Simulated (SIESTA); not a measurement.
System: ZrO₂ (space group Fm-3m).

Computed with SIESTA 5.4.2: DFT in numerical atomic orbitals with pseudopotentials, no spin polarisation; energies at scaled volumes of the given cell, shape and fractions fixed, counted from the fit's minimum, third-order Birch-Murnaghan fit. All runs: no spin polarisation.

| setting | value |
| --- | --- |
| k mesh | 9×9×9 |
| occupations | Fermi–Dirac |
| smearing width | 0.05 eV |
| potentials | PseudoDojo 0.4 standard, converted to PSML, two zetas on semicore shells |

Predict the energy against volume, with one curve for each functional. The cases: PBEsol; LDA.

The fitted equilibrium volumes, smallest first, are LDA 10.847, PBEsol 11.080 Å³/atom. The fitted bulk moduli, smallest first, are PBEsol 249.9, LDA 265.0 GPa.

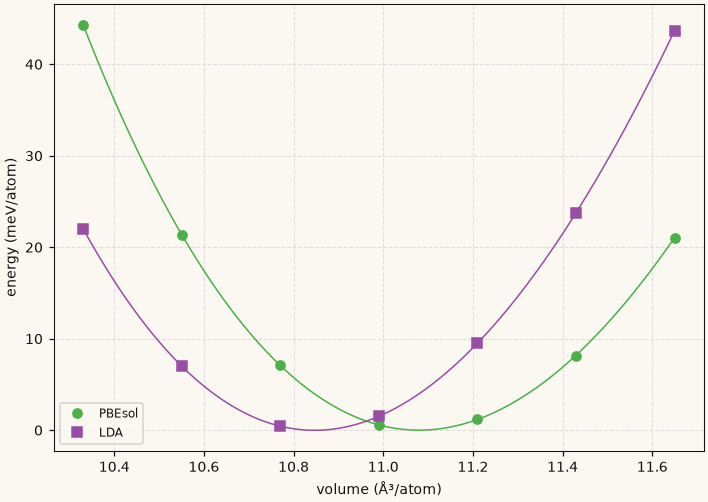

Caveats: mulliken charges mean little with such far-reaching orbitals.

Cost: 16 timed runs behind this (inputs of 3 atoms) needed 92 s to 12 min of wall time each (median 1.7 min), on one thread of AMD EPYC 7R43 (Zen 3). The hosts were shared with other jobs.
